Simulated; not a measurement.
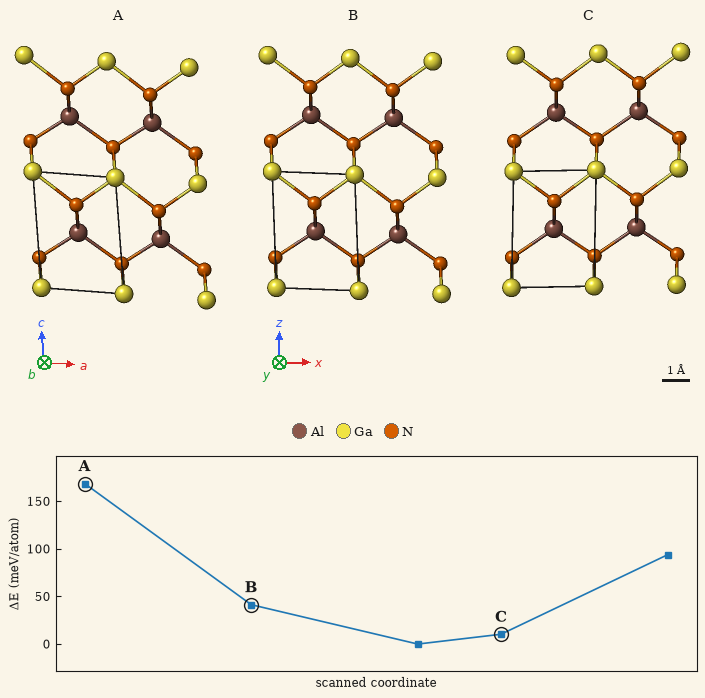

Frames of a one-coordinate scan of solid AlGaN2 (P-4m2). x, y and z are the Cartesian axes of the input. The picture is a ball-and-stick view of the cell of the calculation, repeated 2 × 2 × 2 with one cell outlined, seen along the b axis.

Method: DFT r2SCAN, scalar-relativistic, plane waves, PAW. Settings: plane-wave cutoff 500 eV; k-point mesh 8 × 8 × 6; occupations gaussian; smearing width 0.05 eV; no spin polarisation. Energies (free energies at the smearing named) are counted from the relaxed crystal.

What is being scanned?

The cell is strained in shear in the xz plane, with the atoms kept at their fractional coordinates. In the frames the strain is −0.15 (A), −0.075 (B), 0.0375 (C). The lowest computed point lies at the strain 0.00 (0.0 meV/atom). At the ends of the scan the energy is 168.7 meV/atom (−0.15) and 93.9 meV/atom (0.1125). The distortion takes the space group from P-4m2 to Pm. At the strain −0.15 the cell of the drawing goes a 3.139 → 3.147 Å, c 4.422 → 4.435 Å, β 90.0° → 98.6°.

Cost: 5 of the runs behind this (r2SCAN single point; inputs of 4 atoms) took 25 to 60 s of wall time each (median 49 s), on one thread of Intel Xeon at 2.5 GHz (Skylake/Cascade Lake). The hosts were shared with other jobs. The program was a development build.
